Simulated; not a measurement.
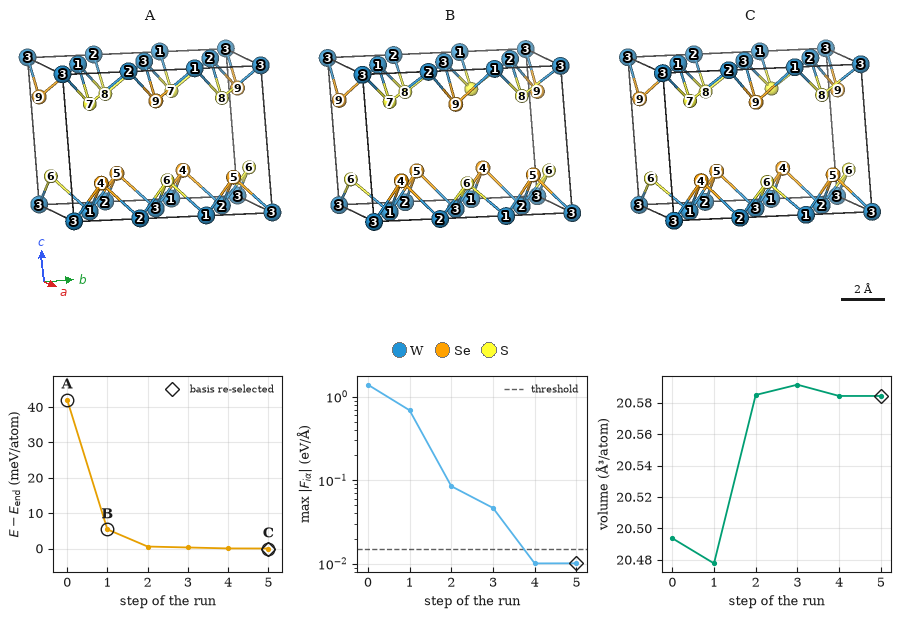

Frames of a relaxation of a crystal of WSeS (set up in Cm), marked on the history of the run. The picture is a ball-and-stick view of the conventional cell (2 times the calculation's cell), seen slightly off an axis. Lengths and directions refer to the drawn axes.

Case: 3 of 6 S sites taken by Se, cell and atoms relaxed.

Computed with an electronic-structure code, DFT r2SCAN, scalar-relativistic, plane waves, PAW. (plane-wave cutoff 500 eV; k-point mesh 6 × 6 × 4; occupations gaussian; smearing width 0.02 eV; no spin polarisation; cell and atoms relaxed; force threshold 0.015 eV/Å; at most 60 steps)

> What happens along the run?

The energy falls by 42.1 meV per atom in 4 accepted moves (5 points after the start). The largest force component goes from 1.4 to 0.01 eV/Å. The pressure goes from 0.57 to 0.02 GPa. At 1 point the geometry stayed and the basis and grid were re-selected for the new cell (energy shift of less than 0.05 meV per atom at most each time). S6 moves most relative to the cell: 0.14 Å along [−1 0 −2]. By element the largest moves are S 0.14 Å, Se 0.12 Å, W 0.02 Å. The volume changes by +0.4 %, with a 5.628 → 5.621 Å (−0.1 %), b 9.747 → 9.732 Å (−0.2 %), c 6.982 → 6.998 Å (+0.2 %), β 105.6° → 104.6°. Some distances before and after: W1–S6 2.472 → 2.402 Å, W1–Se9 2.472 → 2.541 Å, W1–S7 2.472 → 2.409 Å, W1–Se4 2.472 → 2.535 Å. Bond angles that change, for instance: W1–Se9–W2 82.2° → 79.3°, W1–Se5–W2 82.2° → 79.6°, Se4–W3–Se5 82.2° → 79.6°. The space group stays Cm (No. 8). Cost: 4.8 min on 2 threads of Arm Neoverse V2, on a shared host, peak memory 1.1 GiB. Energy changes below include the shifts from bases selected anew. From step 0 to 1: Se9 moves most (0.17 Å), energy −36.7 meV per atom. From step 1 to 5: Se9 moves most (0.06 Å), volume +0.5 %, energy −5.4 meV per atom.

```tsv
step	E − E(0), meV/atom	largest force component, eV/Å	pressure, GPa	volume, Å³/atom	note
0	0.00	1.3936	0.57	20.494	
1	-36.72	0.6879	-0.96	20.478	
2	-41.57	0.0848	-0.29	20.585	
3	-41.83	0.0466	-0.27	20.591	
4	-42.10	0.0101	0.02	20.584	
5	-42.13	0.0101	0.02	20.584	same geometry, new basis
```

Limits of the set-up: without a dispersion correction the spacing of layers or molecules that only dispersion holds together is unreliable.
